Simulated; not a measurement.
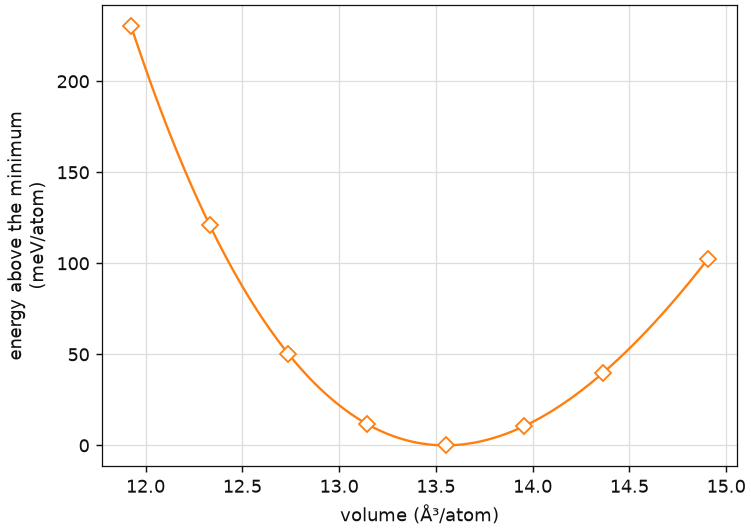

The figure shows the energy above the minimum against volume for Rh, space group P6_3/mmc (No. 194).

Starting cell:
```xyz
2
Lattice="2.6887 0.0000 0.0000 -1.3444 2.3285 0.0000 0.0000 0.0000 4.3290" Properties=species:S:1:pos:R:3 pbc="T T T"
Rh    1.3444    0.7762    3.2468
Rh    0.0000    1.5523    1.0823
```

Calculation: third-order Birch-Murnaghan fit to density functional energies at scaled volumes of the given relaxed cell, shape and atoms relaxed at each volume (as far as symmetry leaves them free); energies count from the fitted minimum; plane waves with PAW datasets, Γ-centred k mesh. Level: PBEsol, no spin polarisation.

wave cutoff 420 eV; k mesh 18×18×10; occupations Gaussian; smearing width 0.1 eV.

From this curve and the settings, what does the calculation give for the pressure at the same points?

The pressure falls from 51.74 GPa at volume 11.925 Å³/atom to −21.83 GPa at 14.907 Å³/atom, and changes sign near 13.55 Å³/atom.

| volume (Å³/atom) | pressure (GPa) |
| --- | --- |
| 11.925 | 51.74 |
| 12.332 | 35.10 |
| 12.738 | 21.22 |
| 13.145 | 9.64 |
| 13.551 | 0.00 |
| 13.958 | −8.03 |
| 14.365 | −14.69 |
| 14.907 | −21.83 |

Wall times with 2 atoms in the input, where recorded: PBEsol cell relaxation, 11 s on one thread of AMD EPYC 9R45 (Zen 5); PBEsol fixed-volume relaxation (7 runs), 16 to 21 s each on one thread of Arm Neoverse V2. The times give a sense of scale, and aren't a controlled comparison. The hosts were shared, so the times are rough. The program was a development build.
